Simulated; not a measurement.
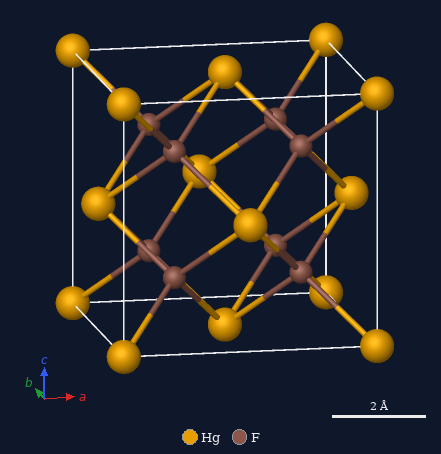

We look at a ball-and-stick model of the crystal slightly off an axis. The wireframe shows the conventional unit cell. Cell: a = 5.61 Å, b = 5.61 Å, c = 5.61 Å, α = 90.00°, β = 90.00°, γ = 90.00°.

The structure was taken from a structure as deposited in the Crystallography Open Database. Earlier steps of the study may have refined or changed the cell and positions. The program was used for an electronic-structure calculation on it.

Q: Characterise what is shown.

A: The solid is HgF₂. The atoms follow space group Fm-3m (No. 225); the Bravais lattice is face-centred cubic. The arrangement is known as fluorite (CaF₂ type). In the cell are 4 Hg, 8 F, which makes 4 formula units. Counting contacts within bonding distance, the coordination numbers are Hg 8 and F 4.

Method used: DFT LDA, scalar-relativistic, plane waves, PAW. It ran with 420 eV cutoff, k-points about 0.24 Å⁻¹ apart, Gaussian smearing of 0.02 eV, no spin polarisation.

Q: Does it come out as a metal, or with a gap?

A: A semiconductor at this level, with a gap of 0.69 eV, direct.

Q: What charge does Bader's analysis assign to each element?

A: Hg +1.27 e; F -0.63 e.

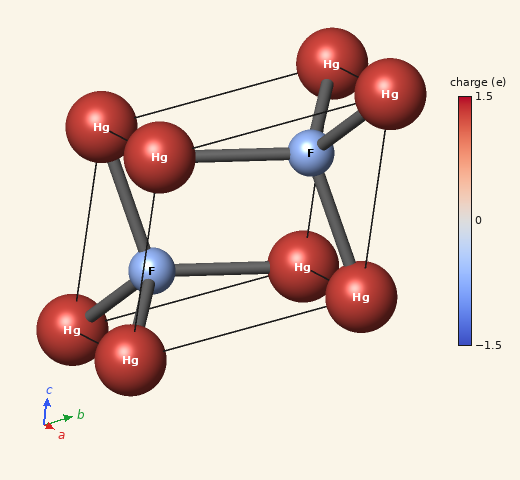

The atoms coloured by those charges. The run's cell of 3 atoms is drawn, so axes and origin can differ from the first picture.

Q: Has the structure come to rest?

A: No. All forces vanish to within 0.01 eV/Å. The pressure is -8.1 GPa, so the cell would contract.

Cost: the LDA single point behind this (3 atoms in its input) needed 32 s (wall time) on one thread of Arm Neoverse N1. The command was `dft run input.yaml --threads 1 --pin off --max-ram 2560MiB --backend cpu --events-out ev --progress --plain --runs-dir out`. The host was shared with other jobs. The program was a development build.
